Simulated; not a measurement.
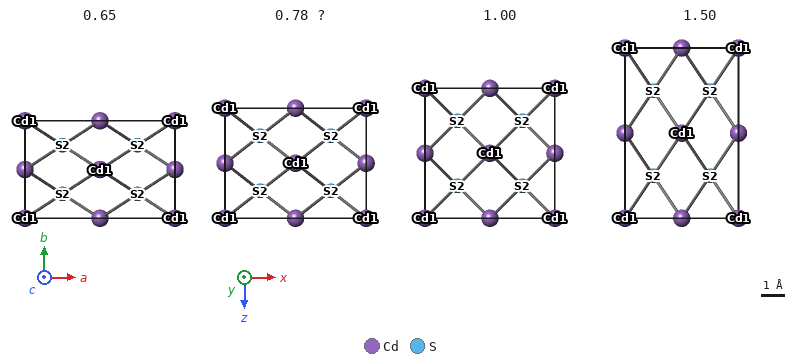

Energy scan for a crystal of CdS (F-43m), in which the ratio of the cell's length along z to its lengths across, counted as 1 for the reference, is changed at fixed volume (a tetragonal or Bain path), with the atoms kept at their fractional coordinates. x, y and z are the Cartesian axes of the input. The picture is a ball-and-stick view of the conventional cell (4 times the calculation's cell), seen along the c axis. Lengths and directions refer to the drawn axes.

All numbers below come from an electronic-structure code, DFT PBE, scalar-relativistic, plane waves, PAW. (plane-wave cutoff 420 eV; k-point mesh 10 × 10 × 10; occupations gaussian; smearing width 0.05 eV; no spin polarisation). Energies (free energies at the smearing named) are counted from the cell as listed in its source, which wasn't relaxed.

| axial ratio over its reference value | energy change (meV/atom) |
| --- | --- |
| 0.650 | 103.5 |
| 0.707 | 66.1 |
| 0.780 | ? |
| 0.850 | 16.8 |
| 0.920 | 5.0 |
| 0.960 | 1.3 |
| 1.000 | 0.0 |
| 1.050 | 2.1 |
| 1.100 | 9.0 |
| 1.200 | 38.7 |
| 1.300 | 92.7 |
| 1.414 | 186.1 |
| 1.500 | 278.3 |

One row is withheld. What is its energy?

A straight line between the two neighbours gives 40.9 meV/atom. A cubic through the four nearest rows (0.650, 0.707, 0.850, 0.920) gives, with Lagrange weights, (−0.2324)(103.5) + (0.7338)(66.1) + (0.6636)(16.8) + (−0.1650)(5.0) = 34.8 meV/atom. The calculation gives 35.7 meV/atom, so the cubic is 0.9 meV/atom too low and the straight line 5.2 meV/atom too high, as the curve bends upwards here.

The whole profile:

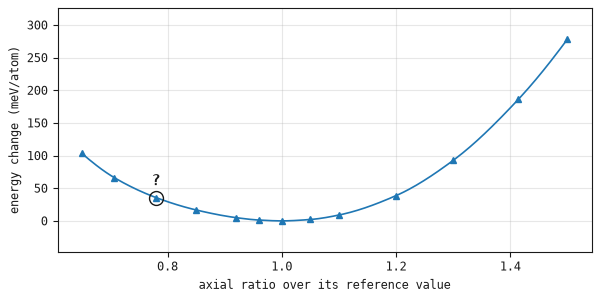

Run times: 13 of the runs behind this (PBE single point; inputs of 2 atoms) needed 4.6 to 9.2 s of wall time each (median 7.2 s), on one thread of Arm Neoverse V1. Launch command: `dft run input.yaml --threads 1 --pin off --max-ram 2560MiB --backend cpu --events-out ev --progress --plain --runs-dir out`. The hosts were shared with other jobs. The program was a development build.
